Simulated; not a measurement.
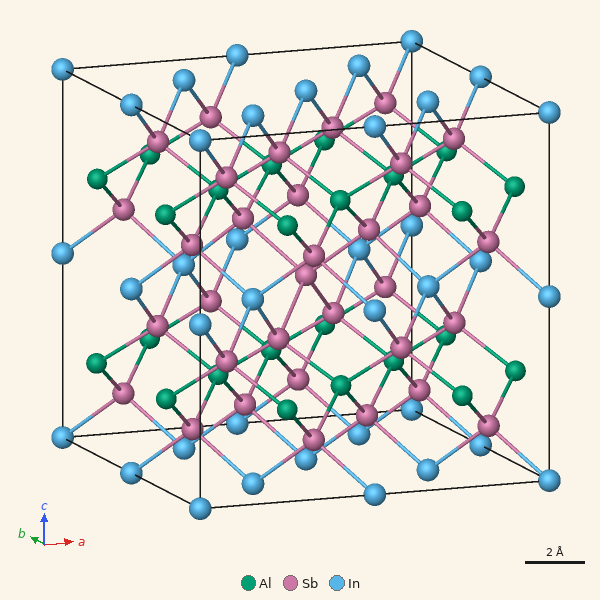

Structure drawing (ball-and-stick), viewed slightly off an axis. The wireframe shows the supercell. The host is AlInSb2, in a cell of 64 sites, and the cell carries a charge of +1.

Q: Describe the defect.

A: Antimony on an indium site (an antisite). It is bonded to four Sb in a tetrahedral arrangement at about 2.9 Å.

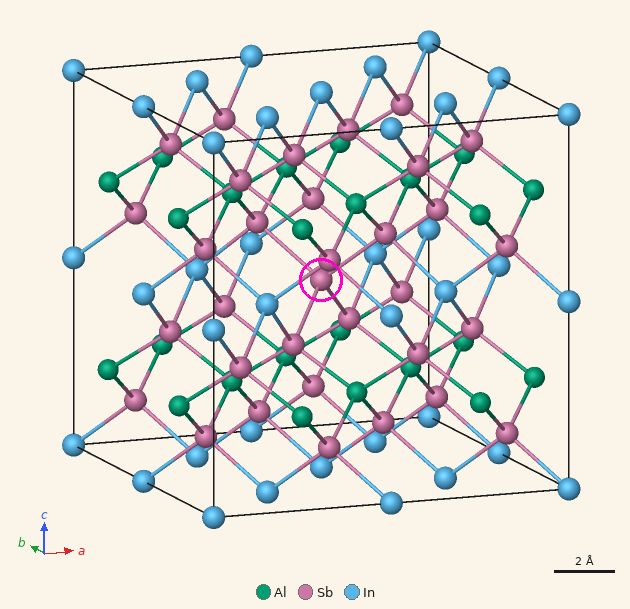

The same cell with a ring at the defect's site.

The atoms were relaxed in the host's cell with DFT PBE, scalar-relativistic, plane waves, PAW.

The PBE relaxation behind this took 4.6 min of wall time on 4 threads of Intel Xeon at 2.5 GHz (Skylake/Cascade Lake). Shared machine; development build.
